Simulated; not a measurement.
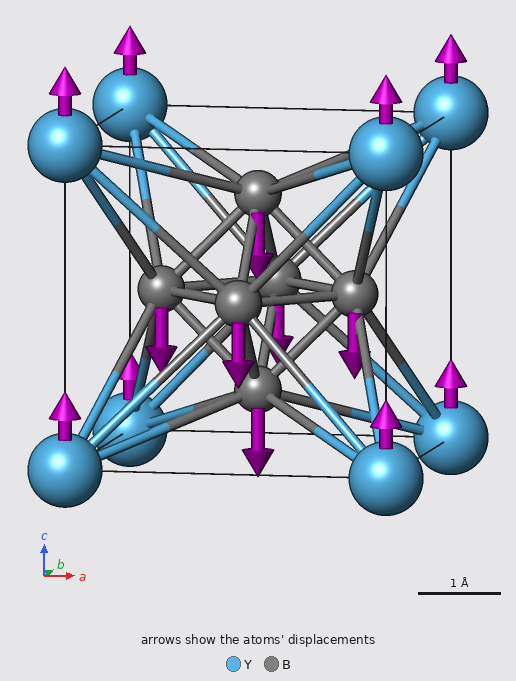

One vibrational mode of crystalline YB₆ at the zone centre. The purple arrows are the displacements of the atoms (eigenvector over the root of the mass), of arbitrary overall length and sign. A ball-and-stick model of the cell of the calculation, seen slightly off an axis.

Computed with DFT LDA, scalar-relativistic, plane waves, PAW. Set-up: plane-wave cutoff 420 eV; k-point mesh 10 × 10 × 10; occupations fermi dirac; smearing width 0.15 eV; no spin polarisation.

The frequencies depend somewhat on the k-mesh and the smearing.

Question: Describe the mode and give its frequency.

Answer: This is the T₁u mode (triply degenerate; one member of the set is drawn) at 110 cm⁻¹, the lowest optical level, infrared-active by symmetry. The B sublattice moves against the Y sublattice, along c; the kinetic energy is shared as B 58 %, Y 42 %. In this calculation the crystal has no gap, so free carriers would screen its infrared response.

Run time: the LDA phonon run behind this took 61 s of wall time on 2 threads of Arm Neoverse V1, with a peak memory of 1.3 GiB. The command was `dft run input.yaml --threads 2 --pin off --max-ram 6144MiB --backend cpu --events-out ev --progress --plain --runs-dir out`. The host was shared with other jobs. The program was a development build.
